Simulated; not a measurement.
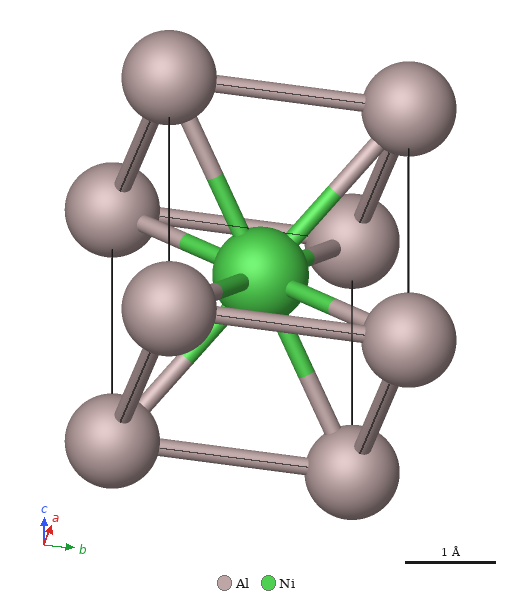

Structure drawing (ball-and-stick), viewed from a general direction. The conventional unit cell is drawn as a box.

### What is the formula unit?

AlNi. The cell holds 1 Al, 1 Ni, counting shared atoms by their share.

### Identify the Bravais lattice.

Primitive tetragonal.

### State the space group and its number.

P4/mmm (No. 123), with Al on 1a and Ni on 1d.

### Does the bonding give isolated units, chains, sheets or a framework?

The bonds build a three-dimensional framework.

The cell started as a structure as deposited in the Crystallography Open Database. The cell was then strained or its atoms displaced on purpose. A calculation with the program used it as input.

Run time: the PBEsol single point behind this (2 atoms in its input) took 6 s of wall time on one thread of Arm Neoverse V2, with a peak memory of 0.4 GiB. The host was shared, and the program was a development build.
